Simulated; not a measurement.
A series of calculations on Ti

### Relaxation

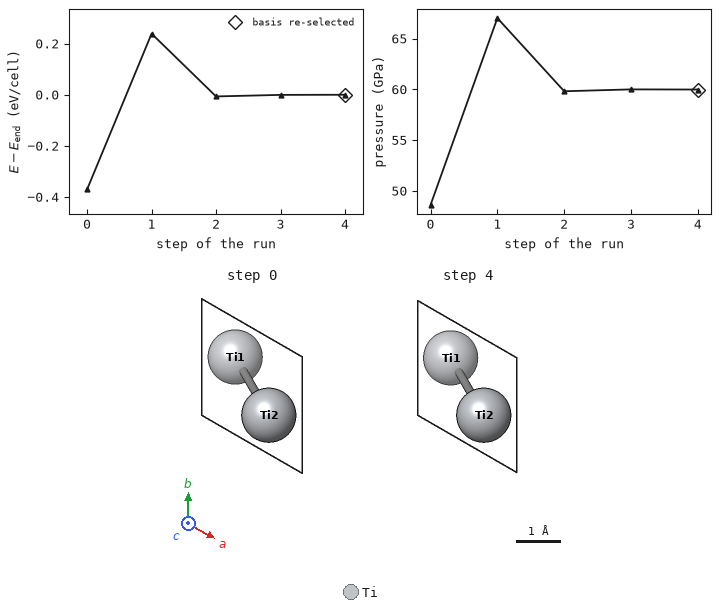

First and last geometry of a relaxation of crystalline Ti (set up in P6_3/mmc), with the history of the run. The picture is a ball-and-stick view of the cell of the calculation, seen along the c axis.

Case: relaxed at 60 GPa.

The calculation used DFT r2SCAN, scalar-relativistic, plane waves, PAW. (plane-wave cutoff 500 eV; k-point mesh 18 × 18 × 10; occupations gaussian; smearing width 0.1 eV; target pressure 60 GPa; no spin polarisation; cell and atoms relaxed; force threshold 0.008 eV/Å; at most 50 steps)

What do the curves and the structures tell?

Answer. It converged. Over 3 accepted moves (4 points after the start) the energy rises by 0.370 eV per cell of the calculation. With the target pressure of 60 GPa, the enthalpy E + pV changes by −39.9 meV per cell of the calculation. All forces vanish by symmetry, so only the cell relaxes. Pressure: 48.61 GPa at the start and 59.99 GPa at the end. The SCF was repeated once at an unchanged geometry on a basis and grid sized afresh for the cell, which shifted the energy by 0.5 meV per cell of the calculation at most. The atoms keep their places relative to the cell (all moves are under 0.005 Å). The drawn cell changes as follows: a = b 2.685 → 2.644 Å (−1.5 %), c 4.244 → 4.197 Å (−1.1 %); the volume changes by −4.1 %. Near-neighbour distances that change, for instance: Ti1–Ti1 2.685 → 2.644 Å, Ti1–Ti2 2.628 → 2.595 Å. The space group stays P6_3/mmc (No. 194). The run took 43 s on 1 thread of Intel(R) Xeon(R) Processor @ 2.70GHz, with other jobs on the host, peak memory 0.49 GiB.

### Relaxation

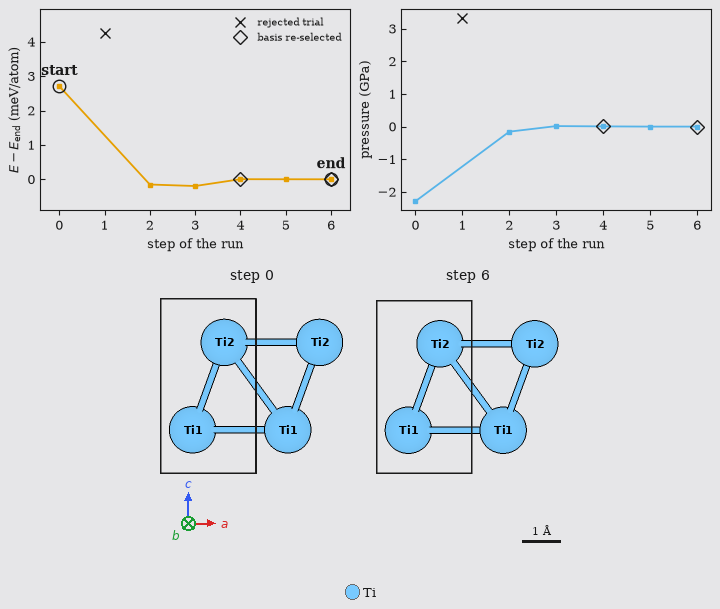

First and last geometry of a relaxation of crystalline Ti (set up in P6_3/mmc), with the history of the run. A ball-and-stick model of the cell of the calculation, repeated 2 × 1 × 1 with one cell outlined, seen along the b axis.

The calculation used an electronic-structure code, DFT r2SCAN, scalar-relativistic, plane waves, PAW. Set-up: plane-wave cutoff 500 eV; k-point mesh 18 × 18 × 10; occupations gaussian; smearing width 0.1 eV; no spin polarisation; cell and atoms relaxed; force threshold 0.005 eV/Å; at most 80 steps.

> Read the history and describe the run.

It converged. The atoms keep their places relative to the cell (all moves are under 0.005 Å). The volume changes by −2.0 %, with a = b 2.950 → 2.936 Å (−0.5 %), c 4.686 → 4.636 Å (−1.1 %). Near-neighbour distances that change, for instance: Ti1–Ti2 2.897 → 2.872 Å, Ti1–Ti1 2.950 → 2.936 Å. The space group stays P6_3/mmc (No. 194). Over 3 accepted moves (6 points after the start) the energy falls by 2.7 meV per atom. All forces vanish by symmetry, so only the cell relaxes. Pressure: −2.29 GPa at the start and 0.00 GPa at the end. The line search rejected the trial step at point 1 of the run, counted from 0. At 2 points the geometry stayed and the basis and grid were re-selected for the new cell (energy shift of 0.2 meV per atom at most each time).

```json
{"step": "0", "E − E(0), meV/atom": "0.00", "pressure, GPa": "-2.29", "volume, Å³/atom": "17.658", "note": ""}
{"step": "1", "E − E(0), meV/atom": "1.54", "pressure, GPa": "3.33", "volume, Å³/atom": "16.843", "note": "rejected"}
{"step": "2", "E − E(0), meV/atom": "-2.86", "pressure, GPa": "-0.16", "volume, Å³/atom": "17.328", "note": ""}
{"step": "3", "E − E(0), meV/atom": "-2.91", "pressure, GPa": "0.02", "volume, Å³/atom": "17.302", "note": ""}
{"step": "4", "E − E(0), meV/atom": "-2.71", "pressure, GPa": "0.01", "volume, Å³/atom": "17.302", "note": "same geometry, new basis"}
{"step": "5", "E − E(0), meV/atom": "-2.71", "pressure, GPa": "0.00", "volume, Å³/atom": "17.303", "note": ""}
{"step": "6", "E − E(0), meV/atom": "-2.71", "pressure, GPa": "0.00", "volume, Å³/atom": "17.303", "note": "same geometry, new basis"}
```

### A change

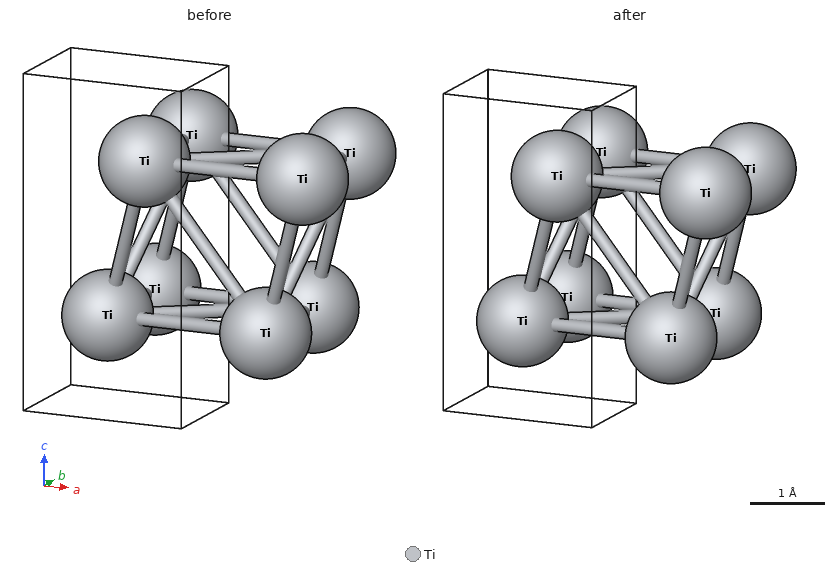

Left: crystalline Ti (set up in P6_3/mmc). Right: the same structure after one change, at the same scale. A ball-and-stick model of the cell of the calculation, repeated 2 × 2 × 1 with one cell outlined, seen slightly off an axis.

These are results of DFT r2SCAN, scalar-relativistic, plane waves, PAW, not measurements. Set-up: plane-wave cutoff 500 eV; k-point mesh 18 × 18 × 10; occupations gaussian; smearing width 0.1 eV; no spin polarisation.

The crystal is put under a hydrostatic pressure of 30 GPa. Cell and atoms are relaxed at that pressure.

How do the computed properties respond?

Answer. Energy change: +241 meV per atom. Pressure: 0.0 GPa before, 30.0 GPa after. Cell: a = b 2.936 → 2.758 Å (−6.1 %), c 4.636 → 4.359 Å (−6.0 %). Volume −17.0 %. No atom moves by more than 0.005 Å relative to the cell. Among the bonded contacts that change: Ti–Ti 2.936 → 2.758 Å, Ti–Ti 2.872 → 2.699 Å. The space group stays P6_3/mmc (No. 194).
